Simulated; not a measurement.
**Al₂ZnTe₄: density, localisation and related maps**

Input

```
crystal:
  lattice:
    - [-3.0409272075, 3.0409272075, 5.9916159935]
    - [3.0409272075, -3.0409272075, 5.9916159935]
    - [3.0409272075, 3.0409272075, -5.9916159935]
  atoms:
    - { symbol: Al, position: [0.5, 0.5, 0.0] }
    - { symbol: Al, position: [0.75, 0.25, 0.5] }
    - { symbol: Zn, position: [0.0, 0.0, 0.0] }
    - { symbol: Te, position: [0.3728946481, 0.397558676, 0.5050527804] }
    - { symbol: Te, position: [0.602441324, 0.1074941044, -0.0246640279] }
    - { symbol: Te, position: [0.8925058956, 0.8678418677, 0.4949472196] }
    - { symbol: Te, position: [0.1321581323, 0.6271053519, 0.0246640279] }
basis:
  ecutwfc: 420
kpoints:
  mp_grid: { grid: [8, 8, 8] }
  band_path:
    path:
      - [[0.0, 0.0, 0.0], [0.0, 0.0, 0.5], [0.25, 0.25, 0.25], [0.0, 0.5, 0.0], [0.0, 0.0, 0.0], [0.5, 0.5, -0.5], [0.31439677, 0.68560323, -0.31439677]]
      - [[-0.31439677, 0.31439677, 0.31439677], [0.0, 0.0, 0.0]]
      - [[0.0, 0.0, 0.5], [-0.12879355, 0.12879355, 0.5]]
      - [[0.5, 0.5, -0.12879355], [0.5, 0.5, -0.5]]
    npoints: 10
hamiltonian:
  xc: pbe
scf:
  occupations: { method: gaussian, width: 0.02 }
output:
  forces: true
  stress: true
  eigenvalues: true
  populations: true
  dos: { projected: true, de: 0.02 }
  bader: false
  write_density: true
  write_potential: true
  elf: true
  volumetric_format: npy
magnetization:
  noncollinear: true
  spin_orbit: true
```

Launched as:

```sh
dft run input.yaml --threads 8 --pin off --max-ram 22528MiB --backend cpu --events-out ev --progress --plain --runs-dir out
```

Below, planes, directions and counts refer to the conventional cell (a = 6.08 Å, b = 6.08 Å, c = 11.98 Å, α = 90.00°, β = 90.00°, γ = 90.00°).

Space group I-4.

These are results of an electronic-structure code, DFT PBE, spin-orbit coupling, plane waves, PAW, not measurements.

In a PAW calculation such maps are meaningful between the atoms, not at the nuclei.

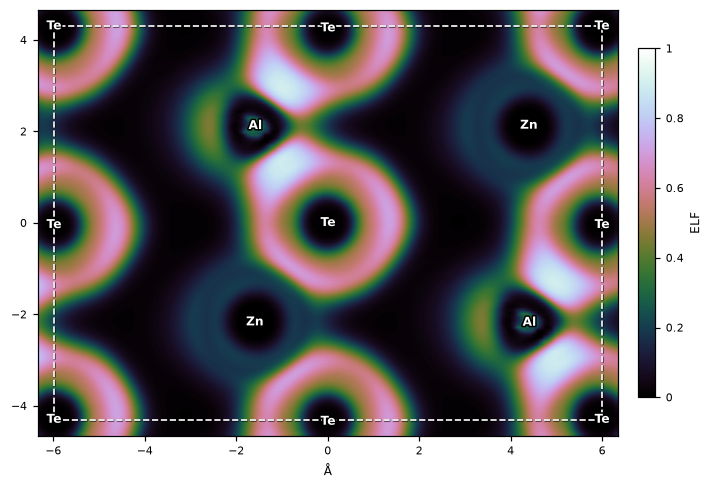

Figure 1. Electron localisation function on the (11̄0) plane of the conventional cell.

> Interpret the plot.

The section cuts through Al, Zn and Te sites. Al–Te (2.66 Å): the ELF peaks at about 0.90 in the valence shell of Te, 1.7 Å from its nucleus, and is about 0.85 at the midpoint. Zn–Te (2.69 Å): the ELF peaks at about 0.70 in the valence shell of Te, 1.2 Å from its nucleus, and is about 0.65 at the midpoint.

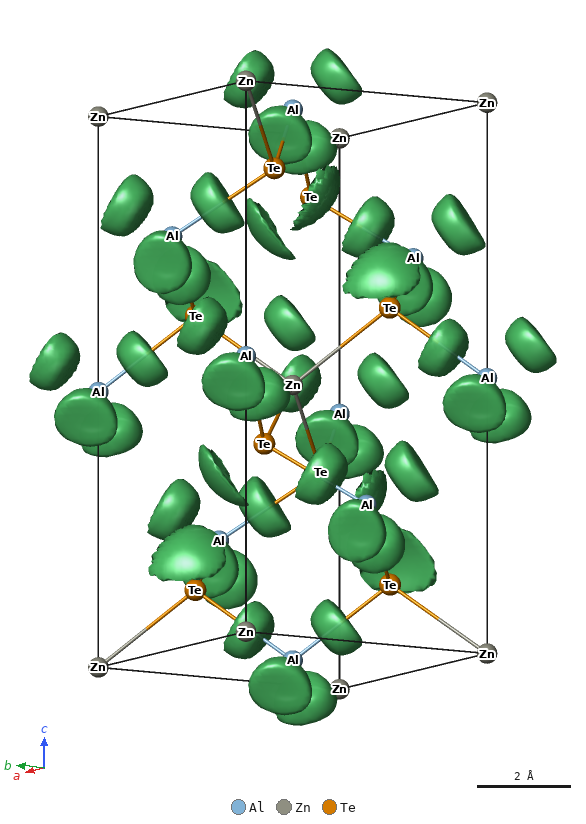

Figure 2. Isosurface of the ELF at 0.75 (green), seen at an oblique angle. Core shells and regions of very low density are left out. Sticks mark near contacts.

> What do the ELF domains correspond to?

The ELF exceeds this value in 16 regions between bonded Al–Te atoms (shared pairs) and eight lobes on Te, pointing away from the bonds (lone pairs), counted in one cell of 14 atoms. Any copies at cell faces, edges or corners count once.

> Metal or insulator at this level of theory?

It is gapped, with a Kohn–Sham gap of 1.4 eV on the k-point mesh (the band edges may lie off the mesh, which would make the gap smaller).

The PBE single point with spin-orbit coupling behind this (7 atoms in its input) took 5 min of wall time on 8 threads (processor not recorded). The program was a development build.
